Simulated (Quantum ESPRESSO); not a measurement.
**AlCu: geometry relaxation (part 1 of 2)**

The run: geometry relaxation of AlCu (Pm-3m, 2 atoms in the cell). Method and program: Kohn-Sham DFT of a periodic cell, PBEsol, GBRV 1.5 PBEsol, no spin polarisation (Quantum ESPRESSO 7.5).

The structure derives from a Materials Project entry.

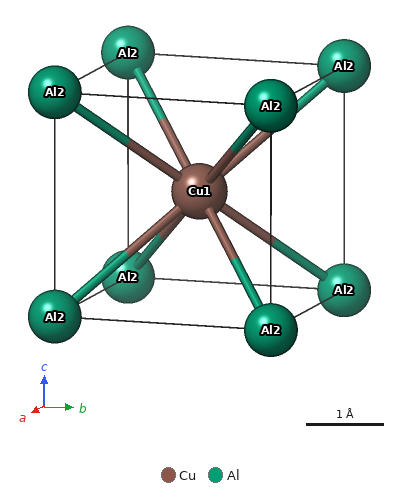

**Figure 1.** The starting structure (ball-and-stick view of the cell of the calculation, seen slightly off an axis; atoms are numbered from 1 in the order of the input). An atom can appear more than once, as a periodic image.

**Input file**
```
&CONTROL
  calculation = 'relax'
  prefix = 'pwscf'
  outdir = './tmp'
  pseudo_dir = './pseudo'
  tprnfor = .true.
  tstress = .true.
  disk_io = 'low'
  nstep = 40
  forc_conv_thr = 0.0004
  etot_conv_thr = 1d-05
/
&SYSTEM
  ibrav = 0
  A = 2.997509
  nat = 2
  ntyp = 2
  ecutwfc = 56
  ecutrho = 448
  nbnd = 18
  occupations = 'smearing'
  smearing = 'fd'
  degauss = 0.00367493
/
&ELECTRONS
  conv_thr = 4d-10
  electron_maxstep = 120
  mixing_beta = 0.5
/
&IONS
  ion_dynamics = 'bfgs'
/
ATOMIC_SPECIES
Cu    63.5460 cu_pbesol_v1.2.uspp.F.UPF
Al    26.9815 al_pbesol_v1.uspp.F.UPF
CELL_PARAMETERS alat
   1.0000000000    0.0000000000    0.0000000000
   0.0000000000    1.0000000000    0.0000000000
   0.0000000000    0.0000000000    1.0000000000
ATOMIC_POSITIONS alat
Cu     0.5000000000    0.5000000000    0.5000000000
Al     0.0000000000    0.0000000000    0.0000000000
K_POINTS automatic
9 9 9 0 0 0
```

Command:
```bash
OMP_NUM_THREADS=1 mpirun -n 2 pw.x -nk 2 -in pw.in > pw.out
```

**What the program printed**
```
This program is part of the open-source Quantum ESPRESSO suite
     for quantum simulation of materials; please cite
         "P. Giannozzi et al., J. Phys.:Condens. Matter 21 395502 (2009);
         "P. Giannozzi et al., J. Phys.:Condens. Matter 29 465901 (2017);
         "P. Giannozzi et al., J. Chem. Phys. 152 154105 (2020);
          URL
     in publications or presentations arising from this work. More details at

     Message from routine setup:
     using ibrav=0 with symmetry is DISCOURAGED, use correct ibrav instead

     K-points division:     npool     =       2
     Subspace diagonalization in iterative solution of the eigenvalue problem:
     a serial algorithm will be used

     G-vector sticks info
     --------------------
     sticks:   dense  smooth     PW     G-vecs:    dense   smooth      PW
     Sum        1137     577    177                29039    10395    1791

     Using Slab Decomposition

     bravais-lattice index     =            0
     lattice parameter (alat)  =       5.6645  a.u.
     unit-cell volume          =     181.7515 (a.u.)^3
     number of atoms/cell      =            2
     number of atomic types    =            2
     number of electrons       =        22.00
     number of Kohn-Sham states=           18
     kinetic-energy cutoff     =      56.0000  Ry
     charge density cutoff     =     448.0000  Ry
     scf convergence threshold =      4.0E-10
     mixing beta               =       0.5000
     number of iterations used =            8  plain     mixing
     energy convergence thresh.=      1.0E-05
     force convergence thresh. =      4.0E-04
     Exchange-correlation= SLA  PW   PSX  PSC
                           (   1   4  10   8   0   0   0)
     nstep                     =           40

     celldm(1)=   5.664471  celldm(2)=   0.000000  celldm(3)=   0.000000
     celldm(4)=   0.000000  celldm(5)=   0.000000  celldm(6)=   0.000000

     crystal axes: (cart. coord. in units of alat)
               a(1) = (   1.000000   0.000000   0.000000 )
               a(2) = (   0.000000   1.000000   0.000000 )
               a(3) = (   0.000000   0.000000   1.000000 )

     reciprocal axes: (cart. coord. in units 2 pi/alat)
               b(1) = (  1.000000  0.000000  0.000000 )
               b(2) = (  0.000000  1.000000  0.000000 )
               b(3) = (  0.000000  0.000000  1.000000 )

     PseudoPot. # 1 for Cu read from file:
     cu_pbesol_v1.2.uspp.F.UPF
     Pseudo is Ultrasoft + core correction, Zval = 19.0
     Generated by new atomic code, or converted to UPF format
     Using radial grid of  867 points,  6 beta functions with:
                l(1) =   0
                l(2) =   0
                l(3) =   1
                l(4) =   1
                l(5) =   2
                l(6) =   2
     Q(r) pseudized with  8 coefficients,  rinner =    1.150   1.150   1.150
                                                       1.150   1.150

     PseudoPot. # 2 for Al read from file:
     al_pbesol_v1.uspp.F.UPF
     Pseudo is Ultrasoft + core correction, Zval =  3.0
     Generated by new atomic code, or converted to UPF format
     Using radial grid of  893 points,  3 beta functions with:
                l(1) =   0
                l(2) =   1
                l(3) =   2
     Q(r) pseudized with  8 coefficients,  rinner =    0.900   0.900   0.900
                                                       0.900   0.900

     atomic species   valence    mass     pseudopotential
     Cu               19.00    63.54600     Cu( 1.00)
     Al                3.00    26.98150     Al( 1.00)

     48 Sym. Ops., with inversion, found

   Cartesian axes

     site n.     atom                  positions (alat units)
         1        Cu     tau(   1) = (   0.5000000   0.5000000   0.5000000  )
         2        Al     tau(   2) = (   0.0000000   0.0000000   0.0000000  )

     number of k points=    35  Fermi-Dirac smearing, width (Ry)=  0.0037
                       cart. coord. in units 2pi/alat
        k(    1) = (   0.0000000   0.0000000   0.0000000), wk =   0.0027435
        k(    2) = (   0.0000000   0.0000000   0.1111111), wk =   0.0164609
        k(    3) = (   0.0000000   0.0000000   0.2222222), wk =   0.0164609
        k(    4) = (   0.0000000   0.0000000   0.3333333), wk =   0.0164609
        k(    5) = (   0.0000000   0.0000000   0.4444444), wk =   0.0164609
        k(    6) = (   0.0000000   0.1111111   0.1111111), wk =   0.0329218
        k(    7) = (   0.0000000   0.1111111   0.2222222), wk =   0.0658436
        k(    8) = (   0.0000000   0.1111111   0.3333333), wk =   0.0658436
        k(    9) = (   0.0000000   0.1111111   0.4444444), wk =   0.0658436
        k(   10) = (   0.0000000   0.2222222   0.2222222), wk =   0.0329218
        k(   11) = (   0.0000000   0.2222222   0.3333333), wk =   0.0658436
        k(   12) = (   0.0000000   0.2222222   0.4444444), wk =   0.0658436
        k(   13) = (   0.0000000   0.3333333   0.3333333), wk =   0.0329218
        k(   14) = (   0.0000000   0.3333333   0.4444444), wk =   0.0658436
        k(   15) = (   0.0000000   0.4444444   0.4444444), wk =   0.0329218
        k(   16) = (   0.1111111   0.1111111   0.1111111), wk =   0.0219479
        k(   17) = (   0.1111111   0.1111111   0.2222222), wk =   0.0658436
        k(   18) = (   0.1111111   0.1111111   0.3333333), wk =   0.0658436
        k(   19) = (   0.1111111   0.1111111   0.4444444), wk =   0.0658436
        k(   20) = (   0.1111111   0.2222222   0.2222222), wk =   0.0658436
        k(   21) = (   0.1111111   0.2222222   0.3333333), wk =   0.1316872
        k(   22) = (   0.1111111   0.2222222   0.4444444), wk =   0.1316872
        k(   23) = (   0.1111111   0.3333333   0.3333333), wk =   0.0658436
        k(   24) = (   0.1111111   0.3333333   0.4444444), wk =   0.1316872
        k(   25) = (   0.1111111   0.4444444   0.4444444), wk =   0.0658436
        k(   26) = (   0.2222222   0.2222222   0.2222222), wk =   0.0219479
        k(   27) = (   0.2222222   0.2222222   0.3333333), wk =   0.0658436
        k(   28) = (   0.2222222   0.2222222   0.4444444), wk =   0.0658436
        k(   29) = (   0.2222222   0.3333333   0.3333333), wk =   0.0658436
        k(   30) = (   0.2222222   0.3333333   0.4444444), wk =   0.1316872
        k(   31) = (   0.2222222   0.4444444   0.4444444), wk =   0.0658436
        k(   32) = (   0.3333333   0.3333333   0.3333333), wk =   0.0219479
        k(   33) = (   0.3333333   0.3333333   0.4444444), wk =   0.0658436
        k(   34) = (   0.3333333   0.4444444   0.4444444), wk =   0.0658436
        k(   35) = (   0.4444444   0.4444444   0.4444444), wk =   0.0219479

     Dense  grid:    29039 G-vectors     FFT dimensions: (  40,  40,  40)

     Smooth grid:    10395 G-vectors     FFT dimensions: (  27,  27,  27)

     Initial potential from superposition of free atoms

     starting charge      20.9976, renormalised to      22.0000
     Starting wfcs are   17 randomized atomic wfcs +    1 random wfcs

     Self-consistent Calculation

     iteration #  1     ecut=    56.00 Ry     beta= 0.50
     Davidson diagonalization with overlap
     ethr =  1.00E-02,  avg # of iterations =  6.0

     total energy              =    -404.80984286 Ry
     estimated scf accuracy    <       9.05818336 Ry

     iteration #  2     ecut=    56.00 Ry     beta= 0.50
     Davidson diagonalization with overlap
     ethr =  1.00E-02,  avg # of iterations =  3.0

     total energy              =    -409.77823392 Ry
     estimated scf accuracy    <      12.41429310 Ry

     iteration #  3     ecut=    56.00 Ry     beta= 0.50
     Davidson diagonalization with overlap
     ethr =  1.00E-02,  avg # of iterations =  2.0

     total energy              =    -410.29899671 Ry
     estimated scf accuracy    <       2.08083605 Ry

     iteration #  4     ecut=    56.00 Ry     beta= 0.50
     Davidson diagonalization with overlap
     ethr =  9.46E-03,  avg # of iterations =  1.0

     total energy              =    -410.31032425 Ry
     estimated scf accuracy    <       0.79492327 Ry

     iteration #  5     ecut=    56.00 Ry     beta= 0.50
     Davidson diagonalization with overlap
     ethr =  3.61E-03,  avg # of iterations =  1.0

     total energy              =    -410.10281606 Ry
     estimated scf accuracy    <       0.69677052 Ry

     iteration #  6     ecut=    56.00 Ry     beta= 0.50
     Davidson diagonalization with overlap
     ethr =  3.17E-03,  avg # of iterations =  1.8

     total energy              =    -410.19297762 Ry
     estimated scf accuracy    <       0.00553719 Ry

     iteration #  7     ecut=    56.00 Ry     beta= 0.50
     Davidson diagonalization with overlap
     ethr =  2.52E-05,  avg # of iterations =  4.8

     total energy              =    -410.19898713 Ry
     estimated scf accuracy    <       0.03280176 Ry

     iteration #  8     ecut=    56.00 Ry     beta= 0.50
     Davidson diagonalization with overlap
     ethr =  2.52E-05,  avg # of iterations =  1.0

     total energy              =    -410.19473876 Ry
     estimated scf accuracy    <       0.01009928 Ry

     iteration #  9     ecut=    56.00 Ry     beta= 0.50
     Davidson diagonalization with overlap
     ethr =  2.52E-05,  avg # of iterations =  2.5

     total energy              =    -410.19968637 Ry
     estimated scf accuracy    <       0.00669307 Ry

     iteration # 10     ecut=    56.00 Ry     beta= 0.50
     Davidson diagonalization with overlap
     ethr =  2.52E-05,  avg # of iterations =  1.0

     total energy              =    -410.19702328 Ry
     estimated scf accuracy    <       0.01056486 Ry

     iteration # 11     ecut=    56.00 Ry     beta= 0.50
     Davidson diagonalization with overlap
     ethr =  2.52E-05,  avg # of iterations =  1.6

     total energy              =    -410.19819281 Ry
     estimated scf accuracy    <       0.00008546 Ry

     iteration # 12     ecut=    56.00 Ry     beta= 0.50
     Davidson diagonalization with overlap
     ethr =  3.88E-07,  avg # of iterations =  2.3

     total energy              =    -410.19819129 Ry
     estimated scf accuracy    <       0.00003571 Ry

     iteration # 13     ecut=    56.00 Ry     beta= 0.50
     Davidson diagonalization with overlap
     ethr =  1.62E-07,  avg # of iterations =  2.1

     total energy              =    -410.19819875 Ry
     estimated scf accuracy    <       0.00001068 Ry

     iteration # 14     ecut=    56.00 Ry     beta= 0.50
     Davidson diagonalization with overlap
     ethr =  4.86E-08,  avg # of iterations =  1.8

     total energy              =    -410.19820100 Ry
     estimated scf accuracy    <       0.00000174 Ry

     iteration # 15     ecut=    56.00 Ry     beta= 0.50
     Davidson diagonalization with overlap
     ethr =  7.89E-09,  avg # of iterations =  1.2

     total energy              =    -410.19820119 Ry
     estimated scf accuracy    <       0.00000003 Ry

     iteration # 16     ecut=    56.00 Ry     beta= 0.50
     Davidson diagonalization with overlap
     ethr =  1.37E-10,  avg # of iterations =  2.9

     total energy              =    -410.19820120 Ry
     estimated scf accuracy    <          5.3E-10 Ry

     iteration # 17     ecut=    56.00 Ry     beta= 0.50
     Davidson diagonalization with overlap
     ethr =  2.39E-12,  avg # of iterations =  3.6

     End of self-consistent calculation

          k = 0.0000 0.0000 0.0000 (  1309 PWs)   bands (ev):

  -101.0147 -58.5444 -58.5444 -58.5444   1.0906   7.7569   7.7569   8.7942
     8.7942   8.7942  16.4022  16.4022  16.4022  18.9934  18.9934  22.4133
    30.9612  30.9612

          k = 0.0000 0.0000 0.1111 (  1301 PWs)   bands (ev):

  -101.0146 -58.5453 -58.5443 -58.5443   1.2995   7.7623   7.7871   8.7366
     8.7366   8.8003  14.5200  16.6551  16.6551  19.0645  20.3955  23.3837
    28.8908  28.8908
```

Time and hardware: the PBEsol relaxation behind this (2 atoms in its input) took 25 s on 2 MPI ranks of Intel Xeon at 2.5 GHz (Skylake/Cascade Lake). The host was shared with other jobs, which can slow a run.
